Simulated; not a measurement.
Hf16HO32: single-point calculation (part 2 of 2)

The same run, continued: Hf16HO32 (defect cell, 49 atoms in the cell); DFT PBE, scalar-relativistic, plane waves, PAW, spin-polarised; cutoff 420 eV, 2×2×2 k-mesh, Gaussian smearing of 0.05 eV, collinear spins. The structure derives from an entry of the Crystallography Open Database.

### Output, continued
```
  k-point 0 ↑: bands = ["-46.2431", "-46.1844", "-46.1752", "-46.1688", "-46.1629", "-46.1573", "-46.1500", "-46.1446", "-46.1401", "-46.1332", ... 156 levels left out ..., "4.0198", "4.0215", "4.0216", "4.0234", "4.0250", "4.0266", "4.0273", "4.0296", "4.0298", "4.0305", "4.0322", "4.0352", "4.0381", "4.0395", "4.0400", "4.0413", "4.0419", "4.0440", "4.0453", "4.0465", "4.0484", "4.0507", "4.0537", "4.0553", "4.0570", "4.0604", "4.0645", "4.0662", "4.0707",
      "4.0748", "4.0795", "4.0809", "4.0882", "4.0901", "4.0993", "4.1402", "4.1454", "4.1485", "4.1522", "4.1582", "4.1677", "4.1739", "8.5543", "8.7715", "9.1146", "9.3855", "9.4123", "9.4403", "9.5617", "9.5851", "9.6058", "9.6766", "9.7820", "9.8103", "9.8199", "9.8477", "9.8541", "9.8707", "9.9156", "9.9392", "10.0230", "10.0497", "10.1844", "10.1923", "10.2678", "10.3151", "10.3626", "10.3863", "10.3990",
      "10.4234", "10.4310", "10.4424", "10.6048", "10.6675", "10.8052", "10.9168", "10.9813", "11.0647", "11.1066", "11.1637", "11.2026", "11.3079", "11.3321", "11.3514", "11.3554", "11.4013", "11.4446", "11.5404", "11.5664", "11.6336", "11.7029", "11.7509", "11.8559", "11.9866", "12.0847", "12.1039", "12.1193", "12.1503", "12.1695", "12.2626", "12.2906", "12.3258", "12.3345", "12.3524", "12.4147", "12.4483", "12.5133", "12.5865", "12.5935",
      "12.6470", "12.6680", "12.7438", "12.7510", "12.7982", "12.8157", "12.8956", "12.9002", "13.0245", "13.0662", "13.0830", "13.1751", "13.2036", "13.2117", "13.2400", "13.2469", "13.2616", "13.2644", "13.2802", "13.4762", "13.5327", "13.5584", "13.5652", "13.5926", "13.6990", "13.7144", "13.7346", "13.9694", "14.1531", "15.4467", "18.5583", "18.6185", "18.7839", "18.9395", "19.0171", "19.1356", "19.1680", "19.3352", "19.3441", "19.3672",
      "19.4465", "19.4508", "19.5773", "19.6697", "19.7025", "19.8258", "19.8985", "19.9221", "19.9691", "20.0436", "20.0681", "20.1258", "20.2471", "20.2962", "20.4134", "20.4528", "20.5688", "20.5716", "20.5956", "20.6352", "20.6596", "20.6808", "20.7079", "20.7205", "20.8665", "20.9437", "21.0103", "21.1159", "21.1519", "21.3036", "21.4280", "21.4646", "21.6247", "21.7899", "21.8870", "22.0272", "22.0826", "22.1031", "22.1430", "22.2069",
      "22.2456", "22.2562", "22.3259", "22.3532", "22.3851", "22.4235", "22.4620", "22.8447", "22.8870", "22.9364", "22.9564"]
  k-point 1 ↑: bands = ["-46.2431", "-46.1842", "-46.1754", "-46.1688", "-46.1627", "-46.1575", "-46.1500", "-46.1445", "-46.1401", "-46.1333", ... 156 levels left out ..., "4.0205", "4.0213", "4.0215", "4.0228", "4.0236", "4.0247", "4.0272", "4.0279", "4.0311", "4.0327", "4.0342", "4.0366", "4.0370", "4.0378", "4.0395", "4.0404", "4.0428", "4.0445", "4.0457", "4.0476", "4.0487", "4.0524", "4.0536", "4.0561", "4.0593", "4.0606", "4.0621", "4.0695", "4.0752",
      "4.0770", "4.0807", "4.0830", "4.0887", "4.0911", "4.0963", "4.1399", "4.1453", "4.1486", "4.1538", "4.1579", "4.1683", "4.1735", "8.6871", "8.9514", "9.0854", "9.2807", "9.2870", "9.3030", "9.3507", "9.4084", "9.4424", "9.4595", "9.5683", "9.6167", "9.6597", "9.8068", "9.8922", "9.9969", "10.0085", "10.0227", "10.1160", "10.2102", "10.2216", "10.2355", "10.3803", "10.4125", "10.4300", "10.4480", "10.5447",
      "10.6179", "10.6339", "10.6502", "10.6556", "10.6607", "10.7116", "10.8450", "10.9704", "11.0363", "11.0421", "11.0514", "11.1552", "11.1781", "11.1845", "11.2078", "11.4170", "11.4587", "11.5624", "11.5910", "11.7706", "11.8890", "11.9391", "11.9626", "12.0334", "12.0425", "12.0582", "12.0900", "12.1212", "12.1396", "12.1525", "12.1667", "12.1695", "12.2108", "12.2579", "12.2857", "12.4576", "12.5954", "12.6164", "12.6256", "12.6352",
      "12.6416", "12.6741", "12.7081", "12.7501", "12.7746", "12.8441", "12.8639", "12.9198", "12.9751", "12.9966", "13.0041", "13.0506", "13.0859", "13.1808", "13.2016", "13.2260", "13.2416", "13.2703", "13.2977", "13.4866", "13.5286", "13.5527", "13.5607", "13.5677", "13.5782", "13.6324", "13.6782", "13.9870", "14.0486", "15.4498", "18.8281", "18.8509", "18.9182", "18.9285", "18.9573", "18.9686", "19.0147", "19.1526", "19.3684", "19.3879",
      "19.4708", "19.5233", "19.5371", "19.5576", "19.5666", "19.8564", "19.9852", "20.0046", "20.0311", "20.0586", "20.0732", "20.0927", "20.1183", "20.2854", "20.3231", "20.4181", "20.5280", "20.5514", "20.5643", "20.5695", "20.5909", "20.7854", "20.9234", "20.9587", "20.9823", "21.0368", "21.0686", "21.1196", "21.2848", "21.3952", "21.7402", "21.7637", "21.7747", "21.8016", "21.8330", "21.8742", "21.8946", "22.0134", "22.0456", "22.1869",
      "22.2500", "22.3423", "22.4010", "22.4368", "22.4735", "22.4836", "22.4900", "22.5756", "22.7462", "22.7935", "23.0020"]
  k-point 2 ↑: bands = ["-46.2431", "-46.1837", "-46.1763", "-46.1686", "-46.1620", "-46.1581", "-46.1489", "-46.1453", "-46.1409", "-46.1333", ... 156 levels left out ..., "4.0204", "4.0228", "4.0230", "4.0242", "4.0246", "4.0260", "4.0262", "4.0271", "4.0297", "4.0313", "4.0328", "4.0348", "4.0372", "4.0378", "4.0395", "4.0404", "4.0416", "4.0428", "4.0472", "4.0491", "4.0514", "4.0530", "4.0545", "4.0554", "4.0585", "4.0590", "4.0613", "4.0698", "4.0708",
      "4.0776", "4.0799", "4.0819", "4.0830", "4.0951", "4.0978", "4.1397", "4.1451", "4.1482", "4.1531", "4.1583", "4.1678", "4.1739", "8.7509", "9.2646", "9.2671", "9.2772", "9.2986", "9.3224", "9.3283", "9.3559", "9.4045", "9.4166", "9.6810", "9.6976", "9.7460", "9.7942", "9.8078", "9.8974", "9.9118", "9.9811", "10.0062", "10.0392", "10.0597", "10.1985", "10.2671", "10.2771", "10.3560", "10.3863", "10.4741",
      "10.5673", "10.6453", "10.6605", "10.6656", "10.6979", "10.7493", "10.7841", "10.8069", "10.8365", "11.0011", "11.0776", "11.2576", "11.3987", "11.4182", "11.4685", "11.5621", "11.6242", "11.6471", "11.6654", "11.6832", "11.6942", "11.8115", "11.8345", "11.9938", "12.0175", "12.0731", "12.1550", "12.1801", "12.1930", "12.2098", "12.2206", "12.2369", "12.2558", "12.4020", "12.4351", "12.4468", "12.4703", "12.5099", "12.5477", "12.5981",
      "12.6422", "12.7053", "12.7139", "12.7315", "12.7483", "12.8030", "12.8301", "12.8412", "12.8585", "12.9668", "12.9837", "13.0190", "13.0868", "13.1202", "13.1375", "13.3023", "13.3298", "13.3500", "13.3713", "13.4025", "13.4072", "13.5469", "13.6031", "13.6753", "13.7255", "13.7696", "13.8429", "13.8651", "13.8773", "15.4485", "18.5368", "18.5996", "18.9386", "19.0157", "19.0598", "19.1012", "19.1887", "19.1961", "19.2198", "19.4122",
      "19.5028", "19.5373", "19.5903", "19.6482", "19.7587", "19.7775", "19.8697", "19.8934", "19.9441", "20.0213", "20.0847", "20.2171", "20.2377", "20.3293", "20.3697", "20.4208", "20.5192", "20.5929", "20.6127", "20.6278", "20.6731", "20.7941", "20.9098", "20.9255", "20.9732", "21.0084", "21.1978", "21.2304", "21.2435", "21.2982", "21.4538", "21.4789", "21.5082", "21.6879", "21.7419", "21.9344", "22.0385", "22.0498", "22.1221", "22.1447",
      "22.1999", "22.2466", "22.2989", "22.3582", "22.4656", "22.5118", "22.5258", "22.6705", "22.7812", "22.8035", "22.8721"]
  k-point 7 ↓: bands = ["-46.2457", "-46.1826", "-46.1748", "-46.1672", "-46.1622", "-46.1579", "-46.1480", "-46.1447", "-46.1407", "-46.1332", ... 156 levels left out ..., "4.0204", "4.0225", "4.0240", "4.0245", "4.0249", "4.0264", "4.0281", "4.0297", "4.0309", "4.0333", "4.0344", "4.0356", "4.0362", "4.0393", "4.0404", "4.0420", "4.0432", "4.0455", "4.0476", "4.0485", "4.0509", "4.0531", "4.0562", "4.0573", "4.0606", "4.0616", "4.0635", "4.0678", "4.0738",
      "4.0767", "4.0792", "4.0815", "4.0825", "4.0936", "4.1053", "4.1509", "4.1528", "4.1568", "4.1679", "4.1728", "4.1749", "4.1828", "8.5709", "9.0644", "9.0861", "9.1878", "9.2729", "9.3706", "9.6002", "9.6422", "9.6776", "9.7003", "9.7703", "9.7849", "9.8225", "9.8844", "9.9037", "9.9180", "9.9309", "9.9486", "10.0836", "10.1162", "10.2279", "10.2526", "10.2691", "10.2778", "10.4525", "10.4951", "10.5296",
      "10.5779", "10.6256", "10.6419", "10.6714", "10.6970", "10.7290", "10.8324", "10.8691", "10.9811", "11.0030", "11.1428", "11.2933", "11.3295", "11.3854", "11.4165", "11.4248", "11.4394", "11.4544", "11.5585", "11.5948", "11.6426", "11.7885", "11.8049", "11.8292", "11.8892", "11.8956", "11.9138", "12.0202", "12.1362", "12.1831", "12.1918", "12.2262", "12.3329", "12.4334", "12.4446", "12.5061", "12.5356", "12.5784", "12.6082", "12.6202",
      "12.6286", "12.7228", "12.8187", "12.8869", "12.9466", "12.9664", "13.0029", "13.0189", "13.0330", "13.0663", "13.0886", "13.1078", "13.2169", "13.2240", "13.2937", "13.3081", "13.3158", "13.3497", "13.3585", "13.4495", "13.4567", "13.4852", "13.5655", "13.7024", "13.7143", "13.7204", "13.7367", "13.7935", "14.0885", "16.9481", "18.2977", "18.8375", "18.8548", "18.9359", "19.0800", "19.1831", "19.2678", "19.3634", "19.4340", "19.4511",
      "19.4720", "19.4733", "19.5060", "19.6026", "19.7563", "19.7920", "19.8305", "19.9020", "20.0294", "20.0691", "20.1137", "20.1808", "20.2668", "20.2912", "20.3085", "20.3324", "20.3634", "20.4074", "20.5463", "20.7631", "20.9240", "21.0146", "21.0218", "21.1103", "21.1358", "21.2055", "21.2681", "21.2731", "21.2777", "21.3416", "21.4776", "21.5067", "21.6208", "21.6391", "21.7449", "21.8160", "21.8355", "21.8899", "22.1405", "22.2129",
      "22.2669", "22.2931", "22.3593", "22.4028", "22.4334", "22.5265", "22.5483", "22.6286", "22.8023", "22.8669", "22.8849"]
--- Löwdin populations: 49 sites ---
  site symbol       q [e]    m [muB]
     0     Hf     24.5790     0.0010
     1     Hf     24.5819    -0.0001
     2     Hf     24.5873     0.0005
     3     Hf     24.5817     0.0013
     4     Hf     24.5812    -0.0065
     5     Hf     24.5842     0.0022
     6     Hf     24.5779    -0.0021
     7     Hf     24.5797     0.0001
     8     Hf     24.6724     0.1251
     9     Hf     24.5785     0.0045
    10     Hf     24.5763     0.0005
    11     Hf     24.5806     0.0002
    12     Hf     24.5822     0.0058
    13     Hf     24.5811     0.0095
    14     Hf     24.5755     0.0029
    15     Hf     24.5810     0.0029
    16      O      6.6825     0.0007
    17      O      6.6775     0.0238
    18      O      6.6856    -0.0002
    19      O      6.6829     0.0014
    20      O      6.6835     0.0029
    21      O      6.6854     0.0001
    22      O      6.6759     0.0006
    23      O      6.6785     0.0002
    24      O      6.6670     0.0391
    25      O      6.6812     0.0022
    26      O      6.6788    -0.0002
    27      O      6.6824     0.0012
    28      O      6.6843     0.0068
    29      O      6.6850     0.0002
    30      O      6.6799     0.0021
    31      O      6.6832     0.0002
    32      O      6.6434     0.0008
    33      O      6.6442     0.0014
    34      O      6.6470     0.0153
    35      O      6.6432     0.0007
    36      O      6.6216     0.1566
    37      O      6.6391     0.0046
    38      O      6.6432     0.0004
    39      O      6.6425     0.0001
    40      O      6.6326     0.0622
    41      O      6.6408     0.0074
    42      O      6.6424     0.0001
    43      O      6.6429     0.0009
    44      O      6.6401     0.0029
    45      O      6.6429     0.0003
    46      O      6.6371     0.0120
    47      O      6.6464     0.0017
    48      H      0.9672     0.4914
  spilling = 0.002478 (of n_electrons = 609.000000)
--- Bader charges: 49 sites ---
  site symbol  charge [e]  shift [e]    m [muB]
     0     Hf      2.6403     0.0054     0.0003
     1     Hf      2.6382     0.0054     0.0001
     2     Hf      2.6365     0.0054     0.0025
     3     Hf      2.6381     0.0055     0.0010
     4     Hf      2.6427     0.0052    -0.0038
     5     Hf      2.6365     0.0055     0.0013
     6     Hf      2.6401     0.0054    -0.0005
     7     Hf      2.6385     0.0054     0.0001
     8     Hf      2.5788     0.0048     0.0892
     9     Hf      2.6393     0.0055     0.0039
    10     Hf      2.6391     0.0054     0.0005
    11     Hf      2.6383     0.0054     0.0003
    12     Hf      2.6354     0.0054     0.0044
    13     Hf      2.6386     0.0055     0.0079
    14     Hf      2.6389     0.0053     0.0030
    15     Hf      2.6398     0.0054     0.0024
    16      O     -1.3435     0.0021     0.0010
    17      O     -1.3390     0.0021     0.0304
    18      O     -1.3439     0.0020    -0.0002
    19      O     -1.3425     0.0021     0.0015
    20      O     -1.3419     0.0021     0.0020
    21      O     -1.3442     0.0021     0.0007
    22      O     -1.3413     0.0022     0.0010
    23      O     -1.3416     0.0021     0.0005
    24      O     -1.3308     0.0022     0.0548
    25      O     -1.3437     0.0022     0.0017
    26      O     -1.3416     0.0022     0.0000
    27      O     -1.3433     0.0021     0.0011
    28      O     -1.3439     0.0021     0.0051
    29      O     -1.3433     0.0021    -0.0001
    30      O     -1.3423     0.0022     0.0033
    31      O     -1.3442     0.0021     0.0003
    32      O     -1.2938     0.0033     0.0012
    33      O     -1.2936     0.0033     0.0019
    34      O     -1.2907     0.0031     0.0223
    35      O     -1.2946     0.0033     0.0011
    36      O     -1.2392     0.0027     0.1632
    37      O     -1.2915     0.0034     0.0037
    38      O     -1.2952     0.0033     0.0006
    39      O     -1.2947     0.0033     0.0003
    40      O     -1.2767     0.0032     0.0717
    41      O     -1.2932     0.0034     0.0090
    42      O     -1.2947     0.0033     0.0002
    43      O     -1.2950     0.0033     0.0012
    44      O     -1.2925     0.0033     0.0039
    45      O     -1.2954     0.0033     0.0004
    46      O     -1.2900     0.0033     0.0204
    47      O     -1.2959     0.0033     0.0021
    48      H     -0.0616     0.0000     0.4811
  estimated error of the sums over rays = 4.9e-4 e
```

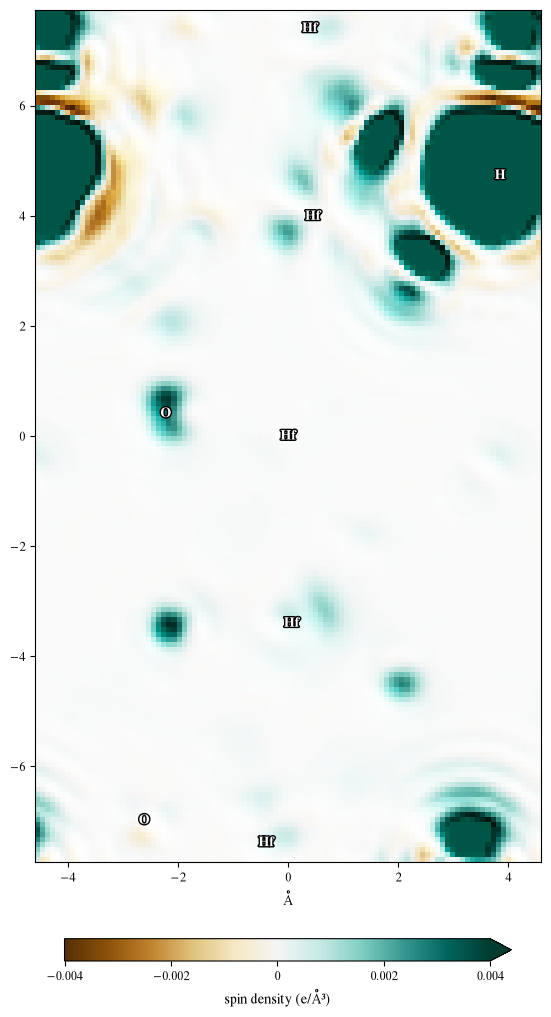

*Magnetisation density (up minus down) on the (101) plane of the calculation cell.*

Atoms in the plane: Hf, O and H. The largest spin moments sit on H: +0.4 μB in one cell of 49 atoms: a single local moment. The cell of the calculation (49 atoms) carries 1.0 μB net. The plotted fields are those of the smooth pseudo-waves, so they aren't physical inside the PAW spheres.

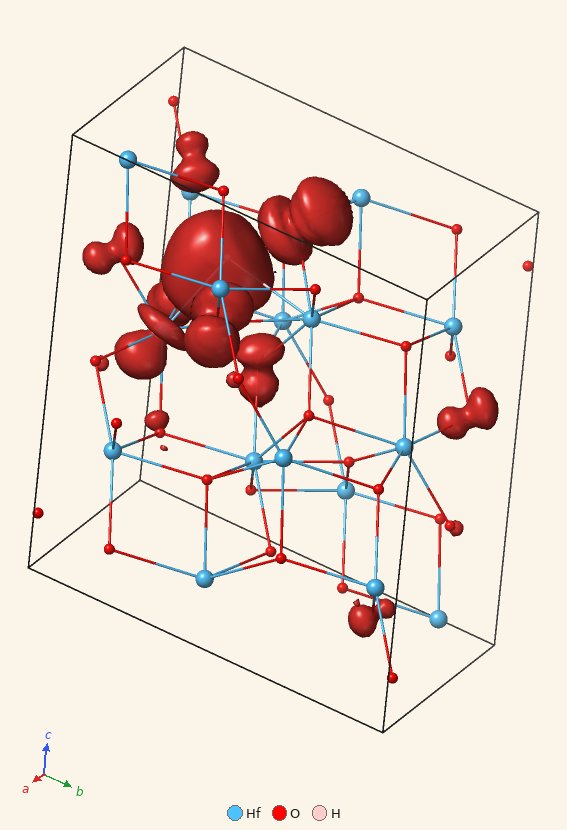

*Isosurfaces of the magnetisation density (up minus down) at +0.008 (red) and −0.008 e/Å³ (blue), seen slightly off an axis. Sticks mark near contacts. The outline is the calculation cell.*

The largest spin moments sit on H: +0.4 μB in one cell of 49 atoms: a single local moment. The cell of the calculation (49 atoms) carries 1.0 μB net.

### Results in brief

| quantity | value |
| --- | --- |
| outcome | converged |
| electrons treated | 609 |
| free energy | −269799.8625 eV |
| Fermi energy | 16.218 eV |
| gap on the k-point mesh | 1.38 eV |
| net moment of the cell | 1.00 μB |
| integrated absolute moment | 1.06 μB |
| largest force (length of the vector) | 0.022 eV/Å |
| hardware | 4 threads of Arm Neoverse V2, 24 GiB of memory available, shared host |
| wall time | 4 min (CPU time 16 min) |
| peak memory | 5 GiB |

Spin–orbit coupling is left out, which matters for Hf.
